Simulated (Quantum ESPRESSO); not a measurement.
# Geometry relaxation of SiC (part 2 of 2)

Continued. System: SiC (P1, 2 atoms in the cell). Method: Kohn-Sham DFT of a periodic cell, LDA, SSSP 1.3 efficiency PBE, no spin polarisation (Quantum ESPRESSO 7.5); cutoff 3741.57 eV, 2×2×2 k-mesh, Gaussian smearing of 0.1 eV. The structure derives from an entry of the Crystallography Open Database. Some settings of this run were made unusual or wrong on purpose.

Geometry of the input (Å; fractional positions):
```
0.0000  2.1740  2.1740
2.1740  0.0000  2.1740
2.1740  2.1740  0.0000
Si 0.9887  0.0261  0.0192
C  0.7613  0.7239  0.7308
```

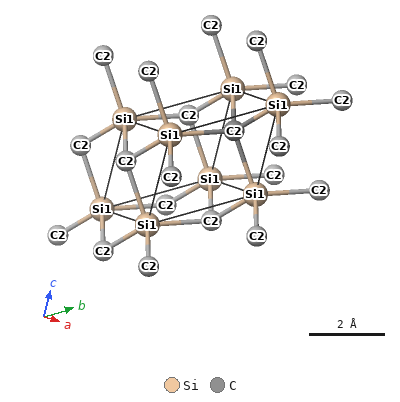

Fig. 1: The geometry at step 3 of the log (ball-and-stick view of the cell of the calculation, seen slightly off an axis; neighbours outside the cell are drawn fainter; atoms are numbered from 1 in the order of the input).

Log, continued:
```
     iteration #  6     ecut=   275.00 Ry     beta= 0.50
     Davidson diagonalization with overlap
     ethr =  1.57E-10,  avg # of iterations =  2.4

     total energy              =     -29.01778247 Ry
     estimated scf accuracy    <          4.6E-10 Ry

     iteration #  7     ecut=   275.00 Ry     beta= 0.50
     Davidson diagonalization with overlap
     ethr =  5.69E-12,  avg # of iterations =  2.5

     End of self-consistent calculation

          k = 0.0000 0.0000 0.0000 ( 10777 PWs)   bands (ev):

    -5.7760   9.7047   9.9181  10.1069  16.1118  16.6296  16.7064  16.8013
    23.9617

          k =-0.3536-0.3536 0.3536 ( 10646 PWs)   bands (ev):

    -2.0314   1.0144   8.6213   8.9002  15.0221  16.3924  16.7151  19.5623
    25.6592

          k =-0.7071 0.0000 0.0000 ( 10718 PWs)   bands (ev):

    -0.4275   1.7259   6.4204   6.6188  10.6939  13.6306  23.5903  23.6145
    24.5537

          k = 0.3536 0.3536 0.3536 ( 10646 PWs)   bands (ev):

    -1.9538   0.8429   8.7238   8.9594  15.0145  16.4880  16.7842  19.5572
    25.5748

          k = 0.3536-0.3536-0.3536 ( 10646 PWs)   bands (ev):

    -1.9649   0.8668   8.6947   8.9676  15.0134  16.4536  16.7958  19.5587
    25.5869

          k =-0.3536 0.3536-0.3536 ( 10646 PWs)   bands (ev):

    -2.0349   1.0226   8.6237   8.8894  15.0235  16.3960  16.7033  19.5624
    25.6629

          k =-0.0000-0.7071 0.0000 ( 10718 PWs)   bands (ev):

    -0.4244   1.7157   6.5242   6.5318  10.6918  13.6183  23.6012  23.6153
    24.5572

          k = 0.0000-0.0000-0.7071 ( 10718 PWs)   bands (ev):

    -0.4244   1.7158   6.5187   6.5371  10.6918  13.6184  23.6010  23.6154
    24.5572

     the Fermi energy is    10.3908 ev

!    total energy              =     -29.01778247 Ry
     estimated scf accuracy    <          5.7E-11 Ry
     smearing contrib. (-TS)   =      -0.00000034 Ry
     internal energy E=F+TS    =     -29.01778213 Ry

     The total energy is F=E-TS. E is the sum of the following terms:
     one-electron contribution =       5.93225216 Ry
     hartree contribution      =       2.54730934 Ry
     xc contribution           =     -10.88282254 Ry
     ewald contribution        =     -20.97620153 Ry
     one-center paw contrib.   =      -5.63831955 Ry

     convergence has been achieved in   7 iterations

     Forces acting on atoms (cartesian axes, Ry/au):

     atom    1 type  1   force =     0.03309579    0.00196986    0.00343382
     atom    2 type  2   force =    -0.03309579   -0.00196986   -0.00343382

     Total force =     0.047138     Total SCF correction =     0.000003
     Energy error            =      4.1E-03 Ry
     Gradient error          =      3.3E-02 Ry/Bohr

     number of scf cycles    =   3
     number of bfgs steps    =   2

     energy             old  =     -29.0137236275 Ry
     energy             new  =     -29.0177824698 Ry

     CASE: energy            _new < energy            _old

     new trust radius        =       0.0411937318 bohr
     new conv_thr            =       0.0000000003 Ry

ATOMIC_POSITIONS (crystal)
Si               1.0014570768       -0.0003472319        0.0001580438
C                0.7485429232        0.7503472319        0.7498419562

     NEW-OLD atomic charge density approx. for the potential

     Self-consistent Calculation

     iteration #  1     ecut=   275.00 Ry     beta= 0.50
     Davidson diagonalization with overlap
     ethr =  1.00E-06,  avg # of iterations =  7.4

     total energy              =     -29.01898741 Ry
     estimated scf accuracy    <       0.00086178 Ry

     iteration #  2     ecut=   275.00 Ry     beta= 0.50
     Davidson diagonalization with overlap
     ethr =  1.08E-05,  avg # of iterations =  1.0

     total energy              =     -29.01906800 Ry
     estimated scf accuracy    <       0.00003881 Ry

     iteration #  3     ecut=   275.00 Ry     beta= 0.50
     Davidson diagonalization with overlap
     ethr =  4.85E-07,  avg # of iterations =  2.0

     total energy              =     -29.01907583 Ry
     estimated scf accuracy    <       0.00000154 Ry

     iteration #  4     ecut=   275.00 Ry     beta= 0.50
     Davidson diagonalization with overlap
     ethr =  1.93E-08,  avg # of iterations =  1.5

     total energy              =     -29.01907600 Ry
     estimated scf accuracy    <       0.00000002 Ry

     iteration #  5     ecut=   275.00 Ry     beta= 0.50
     Davidson diagonalization with overlap
     ethr =  3.07E-10,  avg # of iterations =  3.4

     total energy              =     -29.01907603 Ry
     estimated scf accuracy    <          1.8E-09 Ry

     iteration #  6     ecut=   275.00 Ry     beta= 0.50
     Davidson diagonalization with overlap
     ethr =  2.29E-11,  avg # of iterations =  1.8

     End of self-consistent calculation

          k = 0.0000 0.0000 0.0000 ( 10777 PWs)   bands (ev):

    -5.7750   9.8702   9.9161   9.9506  16.1215  16.6932  16.7077  16.7277
    23.9678

          k =-0.3536-0.3536 0.3536 ( 10646 PWs)   bands (ev):

    -1.9935   0.9350   8.7665   8.8308  15.0259  16.5533  16.6311  19.5642
    25.6408

          k =-0.7071 0.0000 0.0000 ( 10718 PWs)   bands (ev):

    -0.4218   1.7202   6.5219   6.5254  10.6969  13.6282  23.6035  23.6041
    24.5714

          k = 0.3536 0.3536 0.3536 ( 10646 PWs)   bands (ev):

    -2.0042   0.9588   8.7655   8.8089  15.0275  16.5544  16.6067  19.5648
    25.6525

          k = 0.3536-0.3536-0.3536 ( 10646 PWs)   bands (ev):

    -1.9836   0.9132   8.7922   8.8256  15.0250  16.5825  16.6230  19.5634
    25.6301

          k =-0.3536 0.3536-0.3536 ( 10646 PWs)   bands (ev):

    -1.9973   0.9435   8.7629   8.8263  15.0264  16.5499  16.6263  19.5644
    25.6450

          k =-0.0000-0.7071 0.0000 ( 10718 PWs)   bands (ev):

    -0.4219   1.7205   6.5071   6.5398  10.6970  13.6285  23.6016  23.6057
    24.5713

          k = 0.0000-0.0000-0.7071 ( 10718 PWs)   bands (ev):

    -0.4219   1.7203   6.5123   6.5348  10.6969  13.6283  23.6023  23.6051
    24.5714

     the Fermi energy is    10.3171 ev

!    total energy              =     -29.01907603 Ry
     estimated scf accuracy    <          8.6E-11 Ry
     smearing contrib. (-TS)   =      -0.00000000 Ry
     internal energy E=F+TS    =     -29.01907603 Ry

     The total energy is F=E-TS. E is the sum of the following terms:
     one-electron contribution =       5.93486573 Ry
     hartree contribution      =       2.54593606 Ry
     xc contribution           =     -10.88237597 Ry
     ewald contribution        =     -20.97923478 Ry
     one-center paw contrib.   =      -5.63826707 Ry

     convergence has been achieved in   6 iterations

     Forces acting on atoms (cartesian axes, Ry/au):

     atom    1 type  1   force =     0.00072013   -0.00548384   -0.00377675
     atom    2 type  2   force =    -0.00072013    0.00548384    0.00377675

     Total force =     0.009472     Total SCF correction =     0.000010
     Energy error            =      1.3E-03 Ry
     Gradient error          =      5.5E-03 Ry/Bohr

     number of scf cycles    =   4
     number of bfgs steps    =   3

     energy             old  =     -29.0177824698 Ry
     energy             new  =     -29.0190760348 Ry

     CASE: energy            _new < energy            _old

     new trust radius        =       0.0059581745 bohr
     new conv_thr            =            5.5E-11 Ry

ATOMIC_POSITIONS (crystal)
Si               1.0003949949       -0.0002081553        0.0001047595
C                0.7496050051        0.7502081553        0.7498952405

     NEW-OLD atomic charge density approx. for the potential

     Self-consistent Calculation

     iteration #  1     ecut=   275.00 Ry     beta= 0.50
     Davidson diagonalization with overlap
     ethr =  1.00E-06,  avg # of iterations =  3.0

     total energy              =     -29.01912444 Ry
     estimated scf accuracy    <       0.00001726 Ry

     iteration #  2     ecut=   275.00 Ry     beta= 0.50
     Davidson diagonalization with overlap
     ethr =  2.16E-07,  avg # of iterations =  1.0

     total energy              =     -29.01912588 Ry
     estimated scf accuracy    <       0.00000097 Ry

     iteration #  3     ecut=   275.00 Ry     beta= 0.50
     Davidson diagonalization with overlap
     ethr =  1.21E-08,  avg # of iterations =  2.2

     total energy              =     -29.01912616 Ry
     estimated scf accuracy    <       0.00000004 Ry

     iteration #  4     ecut=   275.00 Ry     beta= 0.50
     Davidson diagonalization with overlap
     ethr =  4.45E-10,  avg # of iterations =  2.6

     total energy              =     -29.01912617 Ry
     estimated scf accuracy    <          2.9E-09 Ry

     iteration #  5     ecut=   275.00 Ry     beta= 0.50
     Davidson diagonalization with overlap
     ethr =  3.60E-11,  avg # of iterations =  2.2

     total energy              =     -29.01912617 Ry
     estimated scf accuracy    <          1.1E-10 Ry

     iteration #  6     ecut=   275.00 Ry     beta= 0.50
     Davidson diagonalization with overlap
     ethr =  1.36E-12,  avg # of iterations =  2.5

     End of self-consistent calculation

          k = 0.0000 0.0000 0.0000 ( 10777 PWs)   bands (ev):

    -5.7749   9.9006   9.9138   9.9228  16.1219  16.7050  16.7088  16.7145
    23.9680

          k =-0.3536-0.3536 0.3536 ( 10646 PWs)   bands (ev):

    -1.9938   0.9359   8.7895   8.8069  15.0264  16.5812  16.6023  19.5643
    25.6420

          k =-0.7071 0.0000 0.0000 ( 10718 PWs)   bands (ev):

    -0.4217   1.7204   6.5225   6.5245  10.6971  13.6286  23.6035  23.6037
    24.5720

          k = 0.3536 0.3536 0.3536 ( 10646 PWs)   bands (ev):

    -1.9968   0.9425   8.7880   8.8020  15.0268  16.5801  16.5970  19.5645
    25.6453

          k = 0.3536-0.3536-0.3536 ( 10646 PWs)   bands (ev):

    -1.9916   0.9310   8.7956   8.8053  15.0261  16.5882  16.6000  19.5642
    25.6396

          k =-0.3536 0.3536-0.3536 ( 10646 PWs)   bands (ev):

    -1.9962   0.9411   8.7877   8.8037  15.0267  16.5795  16.5989  19.5645
    25.6446

          k =-0.0000-0.7071 0.0000 ( 10718 PWs)   bands (ev):

    -0.4217   1.7204   6.5184   6.5286  10.6971  13.6286  23.6029  23.6042
    24.5720

          k = 0.0000-0.0000-0.7071 ( 10718 PWs)   bands (ev):

    -0.4217   1.7204   6.5216   6.5254  10.6971  13.6286  23.6034  23.6038
    24.5720

     the Fermi energy is    10.3062 ev

!    total energy              =     -29.01912617 Ry
     estimated scf accuracy    <          1.4E-11 Ry
     smearing contrib. (-TS)   =      -0.00000000 Ry
     internal energy E=F+TS    =     -29.01912617 Ry

     The total energy is F=E-TS. E is the sum of the following terms:
     one-electron contribution =       5.93496717 Ry
     hartree contribution      =       2.54588246 Ry
     xc contribution           =     -10.88235859 Ry
     ewald contribution        =     -20.97935201 Ry
     one-center paw contrib.   =      -5.63826521 Ry

     convergence has been achieved in   6 iterations

     Forces acting on atoms (cartesian axes, Ry/au):

     atom    1 type  1   force =     0.00035475   -0.00169268   -0.00063413
     atom    2 type  2   force =    -0.00035475    0.00169268    0.00063413

     Total force =     0.002605     Total SCF correction =     0.000005
     Energy error            =      5.0E-05 Ry
     Gradient error          =      1.7E-03 Ry/Bohr

     number of scf cycles    =   5
     number of bfgs steps    =   4

     energy             old  =     -29.0190760348 Ry
     energy             new  =     -29.0191261712 Ry

     CASE: energy            _new < energy            _old

     new trust radius        =       0.0021709577 bohr
     new conv_thr            =            1.7E-11 Ry

ATOMIC_POSITIONS (crystal)
Si               1.0000036563       -0.0000310734        0.0000224302
C                0.7499963437        0.7500310734        0.7499775698

     NEW-OLD atomic charge density approx. for the potential

     Self-consistent Calculation

     iteration #  1     ecut=   275.00 Ry     beta= 0.50
     Davidson diagonalization with overlap
     ethr =  1.00E-06,  avg # of iterations =  2.0

     Threshold (ethr) on eigenvalues was too large:
     Diagonalizing with lowered threshold

     Davidson diagonalization with overlap
     ethr =  2.80E-08,  avg # of iterations =  1.4

     total energy              =     -29.01912990 Ry
     estimated scf accuracy    <       0.00000237 Ry

     iteration #  2     ecut=   275.00 Ry     beta= 0.50
     Davidson diagonalization with overlap
     ethr =  2.97E-08,  avg # of iterations =  1.0

     total energy              =     -29.01913015 Ry
     estimated scf accuracy    <       0.00000011 Ry

     iteration #  3     ecut=   275.00 Ry     beta= 0.50
     Davidson diagonalization with overlap
     ethr =  1.43E-09,  avg # of iterations =  2.0

     total energy              =     -29.01913018 Ry
     estimated scf accuracy    <          4.3E-09 Ry

     iteration #  4     ecut=   275.00 Ry     beta= 0.50
     Davidson diagonalization with overlap
     ethr =  5.42E-11,  avg # of iterations =  2.5

     total energy              =     -29.01913018 Ry
     estimated scf accuracy    <          1.2E-10 Ry

     iteration #  5     ecut=   275.00 Ry     beta= 0.50
     Davidson diagonalization with overlap
     ethr =  1.45E-12,  avg # of iterations =  3.2

     End of self-consistent calculation

          k = 0.0000 0.0000 0.0000 ( 10777 PWs)   bands (ev):

    -5.7749   9.9117   9.9122   9.9133  16.1219  16.7090  16.7095  16.7097
    23.9681

          k =-0.3536-0.3536 0.3536 ( 10646 PWs)   bands (ev):

    -1.9944   0.9373   8.7970   8.7980  15.0265  16.5905  16.5917  19.5644
    25.6427

          k =-0.7071 0.0000 0.0000 ( 10718 PWs)   bands (ev):

    -0.4217   1.7204   6.5234   6.5236  10.6971  13.6286  23.6036  23.6036
    24.5720

          k = 0.3536 0.3536 0.3536 ( 10646 PWs)   bands (ev):

    -1.9945   0.9376   8.7967   8.7980  15.0265  16.5902  16.5917  19.5644
    25.6429

          k = 0.3536-0.3536-0.3536 ( 10646 PWs)   bands (ev):

    -1.9946   0.9376   8.7967   8.7980  15.0265  16.5902  16.5917  19.5644
    25.6429

          k =-0.3536 0.3536-0.3536 ( 10646 PWs)   bands (ev):

    -1.9948   0.9382   8.7968   8.7973  15.0266  16.5903  16.5909  19.5644
    25.6432

          k =-0.0000-0.7071 0.0000 ( 10718 PWs)   bands (ev):

    -0.4217   1.7204   6.5232   6.5238  10.6971  13.6286  23.6035  23.6036
    24.5720

          k = 0.0000-0.0000-0.7071 ( 10718 PWs)   bands (ev):

    -0.4217   1.7204   6.5232   6.5238  10.6971  13.6286  23.6035  23.6036
    24.5720

     the Fermi energy is    10.3047 ev

!    total energy              =     -29.01913019 Ry
     estimated scf accuracy    <          6.7E-12 Ry
     smearing contrib. (-TS)   =      -0.00000000 Ry
     internal energy E=F+TS    =     -29.01913019 Ry

     The total energy is F=E-TS. E is the sum of the following terms:
     one-electron contribution =       5.93497557 Ry
     hartree contribution      =       2.54587798 Ry
     xc contribution           =     -10.88235710 Ry
     ewald contribution        =     -20.97936160 Ry
     one-center paw contrib.   =      -5.63826503 Ry

     convergence has been achieved in   5 iterations

     Forces acting on atoms (cartesian axes, Ry/au):

     atom    1 type  1   force =     0.00002908   -0.00008742    0.00009328
     atom    2 type  2   force =    -0.00002908    0.00008742   -0.00009328

     Total force =     0.000185     Total SCF correction =     0.000003
     Energy error            =      4.0E-06 Ry
     Gradient error          =      9.3E-05 Ry/Bohr

     bfgs converged in   6 scf cycles and   5 bfgs steps
     (criteria: energy <  1.0E-05 Ry, force <  4.0E-04 Ry/Bohr)

     End of BFGS Geometry Optimization

     Final energy             =     -29.0191301869 Ry

     File ./tmp/pwscf.bfgs deleted, as requested
Begin final coordinates

ATOMIC_POSITIONS (crystal)
Si               1.0000036563       -0.0000310734        0.0000224302
C                0.7499963437        0.7500310734        0.7499775698
End final coordinates

=------------------------------------------------------------------------------=
   JOB DONE.
=------------------------------------------------------------------------------=
```

Trajectory as extended XYZ (Å, eV, eV/Å), 6 frames, from step=0 to step=5:
```
2
Lattice="0.0000 2.1740 2.1740 2.1740 0.0000 2.1740 2.1740 2.1740 0.0000" Properties=species:S:1:pos:R:3:forces:R:3 step=0 energy=-394.44910
Si    0.0983    2.1911    2.2061   -3.1399   0.3226  -0.6909
C     3.1627    3.2439    3.2289    3.1399  -0.3226   0.6909
2
Lattice="0.0000 2.1740 2.1740 2.1740 0.0000 2.1740 2.1740 2.1740 0.0000" Properties=species:S:1:pos:R:3:forces:R:3 step=1 energy=-394.75182
Si    0.0337    2.1977    2.1919   -1.2272  -0.7911  -0.5076
C     3.2273    3.2373    3.2431    1.2272   0.7911   0.5076
2
Lattice="0.0000 2.1740 2.1740 2.1740 0.0000 2.1740 2.1740 2.1740 0.0000" Properties=species:S:1:pos:R:3:forces:R:3 step=2 energy=-394.80704
Si   -0.0213    2.1730    2.1719    0.8509   0.0506   0.0883
C     3.2823    3.2620    3.2631   -0.8509  -0.0506  -0.0883
2
Lattice="0.0000 2.1740 2.1740 2.1740 0.0000 2.1740 2.1740 2.1740 0.0000" Properties=species:S:1:pos:R:3:forces:R:3 step=3 energy=-394.82464
Si   -0.0004    2.1775    2.1764    0.0185  -0.1410  -0.0971
C     3.2614    3.2575    3.2586   -0.0185   0.1410   0.0971
2
Lattice="0.0000 2.1740 2.1740 2.1740 0.0000 2.1740 2.1740 2.1740 0.0000" Properties=species:S:1:pos:R:3:forces:R:3 step=4 energy=-394.82533
Si   -0.0002    2.1751    2.1744    0.0091  -0.0435  -0.0163
C     3.2612    3.2599    3.2606   -0.0091   0.0435   0.0163
2
Lattice="0.0000 2.1740 2.1740 2.1740 0.0000 2.1740 2.1740 2.1740 0.0000" Properties=species:S:1:pos:R:3:forces:R:3 step=5 energy=-394.82538
Si    0.0000    2.1741    2.1739    0.0007  -0.0022   0.0024
C     3.2610    3.2609    3.2611   -0.0007   0.0022  -0.0024
```

What the run reported:

```csv
quantity,value
outcome,converged
space group (tolerance 0.01 Å),P1 (1) → F-43m (216)
electrons treated,8
free energy,−394.8254 eV
Fermi energy,10.305 eV
gap on the k-point mesh,0.78 eV
final volume,20.55 Å³
largest force (length of the vector) at the end,0.003 eV/Å
final cell,"a = 3.075 Å, b = 3.075 Å, c = 3.075 Å, α = 60.00°, β = 60.00°, γ = 60.00°"
hardware,"1 thread of Intel Xeon (Granite Rapids), 16 GiB of memory available, shared host"
wall time,2.2 min
peak memory,0.84 GiB
```

Some settings of this run were drawn to be unusual or wrong (ecut_scale set to 5; k set to [2, 2, 2] (from [9, 9, 9])). It converged; results that depend on the unusual settings are not reference values. Further notes kept with the run: potentials made for another functional. Points of doubt noted for this run: coarse mesh; potentials made for another functional. The mesh needn't hold the band edges, so the true gap of this method can differ.
